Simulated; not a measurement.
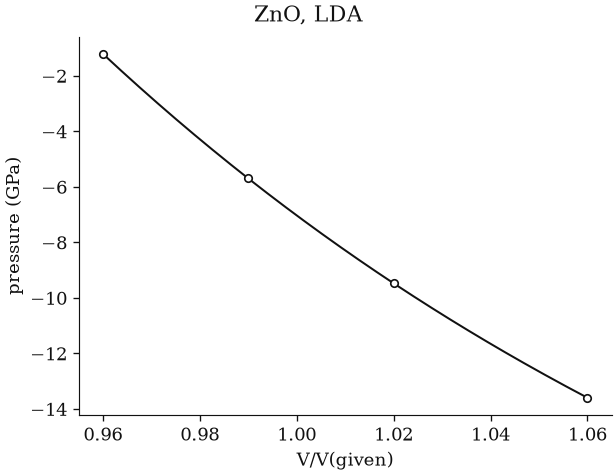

The plot gives the computed pressure against V/V(given) for ZnO, space group P6_3mc (No. 186).

The given structure:
```yaml
crystal:
  lattice:
    - [3.24940, 0.00000, 0.00000]
    - [-1.62470, 2.81410, 0.00000]
    - [0.00000, 0.00000, 5.20380]
  atoms:
    - { symbol: Zn, position: [0.33333, 0.66667, 0.00000] }
    - { symbol: Zn, position: [0.66667, 0.33333, 0.50000] }
    - { symbol: O, position: [0.33333, 0.66667, 0.38210] }
    - { symbol: O, position: [0.66667, 0.33333, 0.88210] }
```

How it was computed, with an electronic-structure code: periodic Kohn-Sham DFT of a crystal at fixed atoms, scaled to the stated factor times the given cell; pressure positive in compression. Level: LDA.

```json
{"setting": "method", "value": "all-electron PAW"}
{"setting": "relativity", "value": "scalar"}
{"setting": "k mesh", "value": "8×8×5"}
{"setting": "occupations", "value": "Fermi–Dirac"}
{"setting": "smearing width", "value": "0.01 eV"}
{"setting": "nucleus", "value": "Gaussian"}
```

V(given) is 11.90 Å³/atom.

From this curve and the settings, what does the calculation give for the largest field gradient Vzz at the same points?

The largest field gradient Vzz falls from 0.755 1e21 V/m² at V/V(given) 0.96 to 0.666 1e21 V/m² at 1.06.

```csv
V/V(given),largest field gradient Vzz (1e21 V/m²)
0.96,0.755
0.99,0.726
1.02,0.700
1.06,0.666
```

Note: the volumes run don't bracket the minimum of the energy, so any equilibrium value is extrapolated; the atomic fractions, and in a volume scan the shape, are frozen while scaling, which makes layered, chain and framework solids too stiff.

Time and hardware: 4 timed runs behind this (inputs of 4 atoms) took 6.4 to 7.9 s of wall time each, on one thread of AMD EPYC 9R45 (Zen 5). Launch command: `dft run input.yaml --threads 1 --pin off --max-ram 4096MiB --backend cpu --events-out ev --progress --plain --runs-dir out`. The hosts were shared, and the program was a development build.
